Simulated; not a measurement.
Geometry relaxation of Y (part 2 of 2)

Continued. System: Y (P6₃/mmc, 2 atoms in the cell). Method: DFT PBEsol, scalar-relativistic, plane waves, PAW, no spin polarisation; cutoff 420 eV, 18×18×8 k-mesh, Gaussian smearing of 0.1 eV. The structure derives from an entry of the Crystallography Open Database. It belongs to a series of runs on one base structure; here: relaxed at 30 GPa.

Geometry of the input (Å; fractional positions):
```
3.2004  0.0000  0.0000
-1.6002  2.7717  0.0000
0.0000  0.0000  5.0742
Y  0.3333  0.6667  0.2500
Y  0.6667  0.3333  0.7500
```

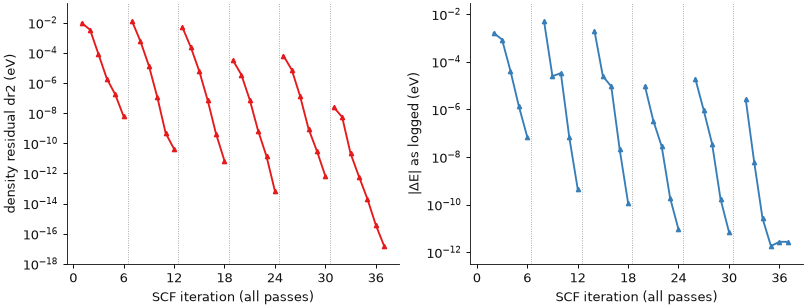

*Convergence of the self-consistent field: density residual dr2 and size of the energy change against the SCF iteration. The dotted lines part the SCF passes of the relaxation: geometry steps, rejected trials and re-solves on a re-selected basis.*

The 6 passes take 6 to 7 iterations each, 37 in all.

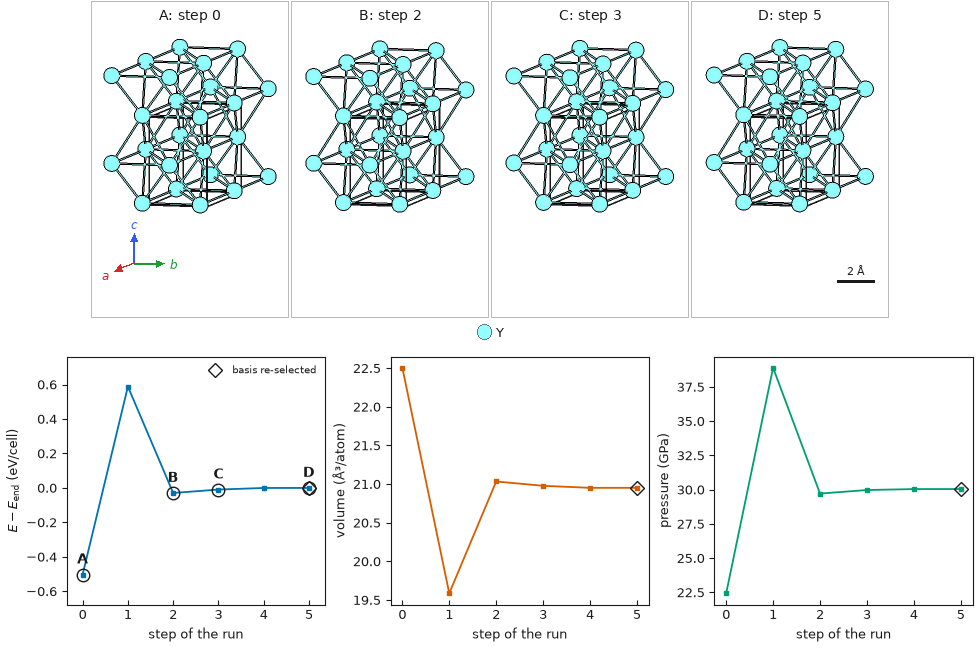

*Frames of the relaxation (ball-and-stick view of the cell of the calculation, repeated 3 × 2 × 2, seen at an oblique angle) above the curves, on which the letters mark them (the first geometry is step 0 here and step 1 in the log).*

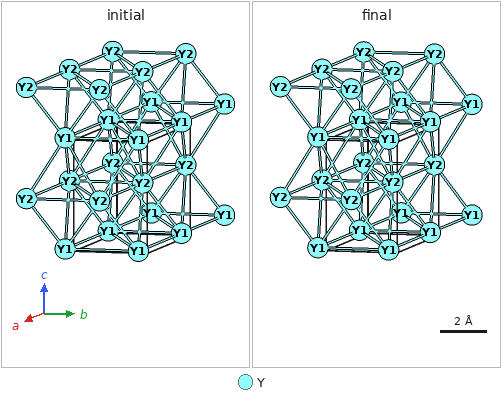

*Before (left) and after (right) the relaxation, at one scale (ball-and-stick view of the cell of the calculation, repeated 3 × 2 × 2, seen at an oblique angle).*

No atom moves by more than 0.005 Å relative to the cell. Cell: a = b 3.200 → 3.095 Å (−3.3 %), c 5.074 → 5.052 Å (−0.4 %). Volume −6.9 %. Among the contacts that change: Y1–Y1 3.200 → 3.095 Å, Y1–Y2 3.139 → 3.094 Å. The space group stays P6_3/mmc (No. 194). The energy rises by 0.502 eV per cell of the calculation in 4 geometry steps. All forces vanish by symmetry, so only the cell relaxes. Pressure: 22.44 GPa at the start and 30.05 GPa at the end. A last SCF at the same geometry on a re-selected plane-wave basis shifts the energy by +0.1 meV per cell of the calculation. (Atoms are counted from 1 in the order of the input.)

```
basis re-selected at this cell: Δ(F+E_penalty+E_count) = +1.256e-4 eV, ΔP = +0.002 GPa vs the last step (what re-selecting the basis moved, of the pressure what is left beyond the Pulay correction that the steps carried, after the strain that the cell walked since its last selection, with what the two solves' SCF thresholds leave and, on support functions, any second-order correction that the steps lacked; it is no measure of the basis error at this ecutwfc). This SCF's stress stands 6.04e-2 GPa from its target on what of the cell is left free (relax.cell.stress_tol is 8.00e-2 GPa) and its largest allowed force component is 5.32e-17 eV/Å (relax.f_tol is 8.00e-3 eV/Å): within both
SCF converged after 7 iterations
Free energy (F): -7588.665338 eV
Harris-Foulkes:  -7588.665338 eV  (|F-HF|=1.82e-12)
Internal energy: -7588.653560 eV  (E = F + TS)
E sigma→0 (E₀):  -7588.659449 eV
Entropy (-TS):   -0.011778 eV (-5.889 meV/atom)
Fermi energy:    15.401867 eV
--- Per-component energies (eV) ---
  E_band       = -96.615752
  E_kinetic    = 629.762567
  E_local      = -886.689201  (includes V_loc(G=0)·N_el)
  E_nonlocal   = 106.989830
  E_hartree    = 285.198992
  E_xc         = -350.614141
  E_vxc        = -406.047773  (∫ρ·V_xc dr)
  E_paw        = -5548.236544  (= ΣΔE_a)
  E_vpaw       = -111.029164  (= ΣTr[D̂ρ^β])
  E_aug_tail   = 0.000004  (compensation charges beyond the density's cutoff)
  E_ewald      = -1825.362614
  E_core_change = 0.297546  (= ΣΔE_core)
  E_smearing   = -0.011778  (= −TS)
  E_closure    = -0.000000  (closes the sum)
  Σ components = -7588.665338   (vs F -7588.665338, Δ=0.00e0)
--- Forces (eV/Å), atoms counted from 1 ---
  atom   1  Y      0.00000000    -0.00000000     0.00000000
  atom   2  Y     -0.00000000     0.00000000    -0.00000000
  max |Σ_I F_I| component: 1.85e-17 eV/Å
--- Stress (GPa, compression-positive) ---
       30.060416      -0.000000       0.000000
       -0.000000      30.060416       0.000000
        0.000000      -0.000000      30.020437
  P = ⅓ Tr σ = 30.0471 GPa (300.471 kbar)
--- Band table (eV; the first three rows and the last of 185) ---
  k-point 0: bands = ["-26.4588", "-26.0651", "-7.5838", "-5.6861", "-5.6861", "-5.4223", "-5.4223", "-5.4121", "10.5315", "12.8024", "17.4610", "17.4907", "17.4907", "18.2294", "18.4202"]
  k-point 1: bands = ["-26.4444", "-26.0808", "-7.5104", "-5.6762", "-5.6762", "-5.5073", "-5.4326", "-5.4326", "10.6979", "12.8311", "17.3297", "17.4286", "17.4286", "17.9493", "18.2972"]
  k-point 2: bands = ["-26.4034", "-26.1251", "-7.2986", "-5.7713", "-5.6481", "-5.6481", "-5.4616", "-5.4616", "11.1594", "12.8755", "16.9949", "17.3013", "17.3361", "17.3361", "18.0084"]
  k-point 184: bands = ["-25.9684", "-25.9684", "-7.1471", "-7.1471", "-6.7309", "-6.7309", "-5.7765", "-5.7765", "14.5688", "14.5688", "14.9024", "14.9024", "16.7854", "16.7854", "18.9116"]
--- Relaxed structure (5 steps of the walk, 5 accepted, 1 SCFs on fresh bases) ---
  F+E_penalty+E_count = -7588.66533846 eV   max|allowed force component| = 5.320e-17 eV/Å   (the final SCF, on the basis selected at the relaxed cell)
  cell:  # Å, volume = 41.9045 Å³
    - [3.094938898985839, 2.7915776626551154e-11, 0.0]
    - [-1.5474694495170953, 2.680295709668419, 0.0]
    - [0.0, 0.0, 5.051567312917249]
  atoms:
    - { symbol: Y, position: [0.3333333333333333, 0.6666666666666667, 0.25000000000000006] }
    - { symbol: Y, position: [0.6666666666666666, 0.3333333333333333, 0.7500000000000001] }
```

**Trajectory as extended XYZ (Å, eV, eV/Å), 6 frames, from step=1 to step=6**
```
2
Lattice="3.2005 0.0000 0.0000 -1.6002 2.7717 0.0000 0.0000 0.0000 5.0742" Properties=species:S:1:pos:R:3:forces:R:3 step=1 energy=-7589.16776 pressure_GPa=22.44
Y     0.0000    1.8478    1.2685    0.0000   0.0000   0.0000
Y     1.6002    0.9239    3.8056    0.0000   0.0000   0.0000
2
Lattice="3.0444 0.0000 0.0000 -1.5222 2.6365 0.0000 0.0000 0.0000 4.8807" Properties=species:S:1:pos:R:3:forces:R:3 step=2 energy=-7588.07702 pressure_GPa=38.90
Y     0.0000    1.7577    1.2202    0.0000   0.0000   0.0000
Y     1.5222    0.8788    3.6605    0.0000   0.0000   0.0000
2
Lattice="3.1140 0.0000 0.0000 -1.5570 2.6968 0.0000 0.0000 0.0000 5.0094" Properties=species:S:1:pos:R:3:forces:R:3 step=3 energy=-7588.69460 pressure_GPa=29.72
Y     0.0000    1.7979    1.2523    0.0000   0.0000   0.0000
Y     1.5570    0.8989    3.7570    0.0000   0.0000   0.0000
2
Lattice="3.1050 0.0000 0.0000 -1.5525 2.6890 0.0000 0.0000 0.0000 5.0250" Properties=species:S:1:pos:R:3:forces:R:3 step=4 energy=-7588.67477 pressure_GPa=29.98
Y     0.0000    1.7927    1.2563    0.0000   0.0000   0.0000
Y     1.5525    0.8963    3.7688    0.0000   0.0000   0.0000
2
Lattice="3.0949 0.0000 0.0000 -1.5475 2.6803 0.0000 0.0000 0.0000 5.0516" Properties=species:S:1:pos:R:3:forces:R:3 step=5 energy=-7588.66546 pressure_GPa=30.05
Y     0.0000    1.7869    1.2629    0.0000   0.0000   0.0000
Y     1.5475    0.8934    3.7887    0.0000   0.0000   0.0000
2
Lattice="3.0949 0.0000 0.0000 -1.5475 2.6803 0.0000 0.0000 0.0000 5.0516" Properties=species:S:1:pos:R:3:forces:R:3 step=6 energy=-7588.66534 pressure_GPa=30.05
Y     0.0000    1.7869    1.2629    0.0000   0.0000   0.0000
Y     1.5475    0.8934    3.7887    0.0000   0.0000   0.0000
```

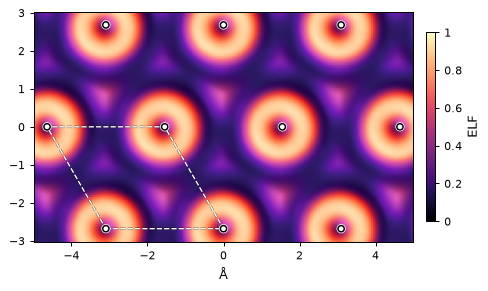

*ELF on the (001) plane of the conventional cell. Circles mark the nuclei in the plane (Y).*

Atoms in the plane: Y. Y–Y (3.09 Å): the ELF is about 0.15 at the midpoint (no localised pair between them). The strong features right at Y lie inside the PAW spheres (semicore, d or f shells) and say nothing about bonding. The fields are those of the smooth PAW valence density.

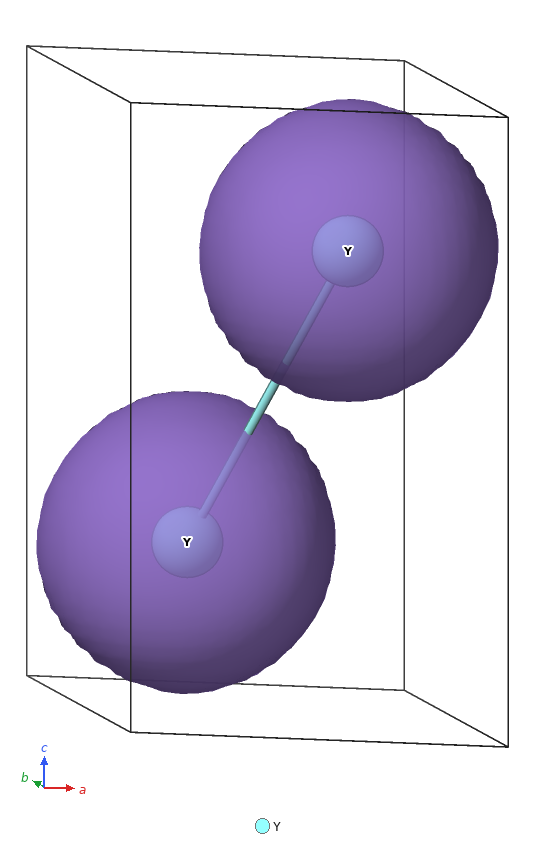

*Isosurface of the valence pseudo-density at 0.3 e/Å³ (purple), seen slightly off an axis. Sticks mark near contacts. The outline is the cell set on symmetry axes.*

At this value the density breaks into separate islands; it holds about 75 % of the electrons treated as valence (semicore included). It is pinched off along the Y–Y (3.09 Å) contacts. On the grid the lowest density along these lines, outside the cores, is 0.17 e/Å³ (Y–Y, 3.09 Å).

**Key numbers**

```json
{"quantity": "outcome", "value": "converged"}
{"quantity": "space group (tolerance 0.01 Å)", "value": "P6₃/mmc (194)"}
{"quantity": "electrons treated", "value": "22"}
{"quantity": "free energy", "value": "−7588.6653 eV"}
{"quantity": "Fermi energy", "value": "15.402 eV"}
{"quantity": "gap on the k-point mesh", "value": "none (metallic)"}
{"quantity": "pressure", "value": "30.05 GPa"}
{"quantity": "final volume", "value": "41.90 Å³"}
{"quantity": "largest force (length of the vector) at the end", "value": "under 0.001 eV/Å"}
{"quantity": "final cell", "value": "a = 3.095 Å, b = 3.095 Å, c = 5.052 Å, α = 90.00°, β = 90.00°, γ = 120.00°"}
{"quantity": "wall time", "value": "42 s"}
{"quantity": "peak memory", "value": "0.4 GiB"}
```

**Notes**

The cell was relaxed to the target pressure of the input; what is minimised is then the enthalpy E + pV.

Hardware: one thread of Arm Neoverse V1. The host was shared, and the program was a development build.
